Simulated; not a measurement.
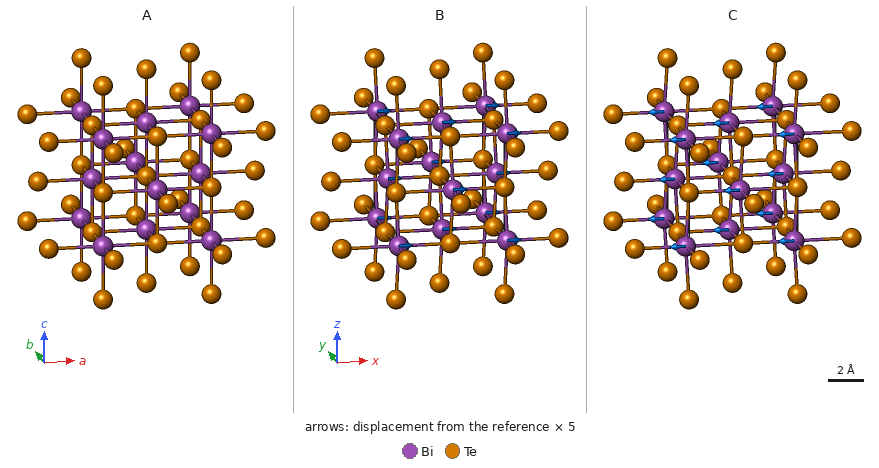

Solid BiTe (Fm-3m): the whole Bi sublattice is shifted rigidly, along Cartesian [1 0 0], all else fixed. Style: ball-and-stick. Shown: the conventional cell (4 times the calculation's cell), slightly off an axis. Blue arrows: displacements from the reference. Lengths and directions refer to the drawn axes.

The calculation used DFT PBEsol, scalar-relativistic, plane waves, PAW. Settings: plane-wave cutoff 420 eV; k-point mesh 14 × 14 × 14; occupations gaussian; smearing width 0.15 eV; no spin polarisation. Energies (free energies at the smearing named) are counted from the cell as listed in its source, which wasn't relaxed.

Rank the frames from lowest to highest energy.

Lowest first: A (the displacement 0.00 Å, 0.0 meV/cell), B (the displacement 0.175 Å, 36.1 meV/cell), C (the displacement −0.20 Å, 47.7 meV/cell). Over the whole scan: of the computed points the lowest is at the displacement 0.00 Å, 0.0 meV/cell. A fit over the points gives a curvature at zero of about 2.3 eV/Å² per cell. The well is symmetric. At the highest point the shortest interatomic distance is 3.04 Å, against 3.23 Å in the reference. The distortion takes the space group from Fm-3m to I4mm.

Timing: 9 of the runs behind this (PBEsol single point; inputs of 2 atoms) needed 4.4 to 19 s of wall time each (median 14 s), on one thread of Intel Xeon 6975P-C (Granite Rapids). Launch command: `dft run input.yaml --threads 1 --pin off --max-ram 2560MiB --backend cpu --events-out ev --progress --plain --runs-dir out`. The hosts were shared, so the times are rough. The program was a development build.
